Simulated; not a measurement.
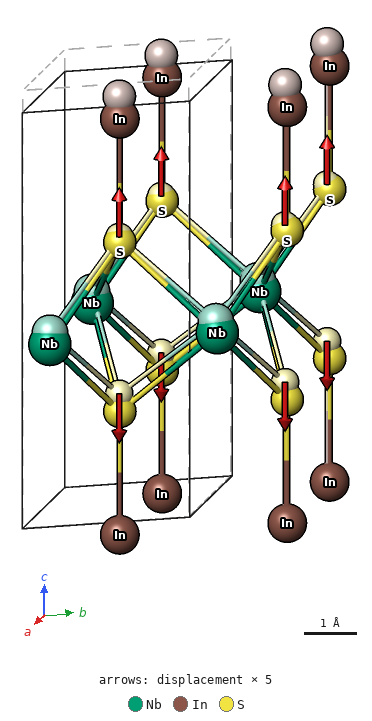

A symmetric starting cell of NbInS2, drawn pale, and a changed version of it, drawn solid. The red arrows show how the atoms are displaced (without the part that the change of the cell carries along), magnified 5 times. Besides, the cell is strained by −5.0 % along c and +1.0 % across it (volume −3.2 %). The picture is a ball-and-stick view of the cell of the calculation, repeated 2 × 2 × 1 with one cell outlined, seen slightly off an axis.

Method: DFT PBEsol, scalar-relativistic, plane waves, PAW. Settings: plane-wave cutoff 420 eV; k-point mesh 15 × 15 × 6; occupations gaussian; smearing width 0.1 eV; no spin polarisation.

Q: How are the atoms displaced, and what does the calculation give?

A: The S atoms are displaced by 0.20 Å relative to the cell. No relaxation follows. The starting cell wasn't computed here and needn't be at equilibrium, so the pressure needn't be due to the change alone. Among the bonded contacts that change: In–S 2.808 → 2.465 Å, Nb–S 2.483 → 2.576 Å. The space group stays P-6m2 (No. 187). The pressure is −7.2 GPa (not all of it need come from the change, since the unchanged cell can be under pressure at this level too). The principal stresses (compression positive) are −2.3 GPa along c and −9.7 GPa across it. The largest forces, 2.9 eV/Å, act on 2 S atoms of the calculation's cell. The forces point straight back along the displacements (cosine −1.00).

Run time: the PBEsol single point behind this (4 atoms in its input) took 14 s (wall time) on one thread (processor not recorded). The program was a development build.
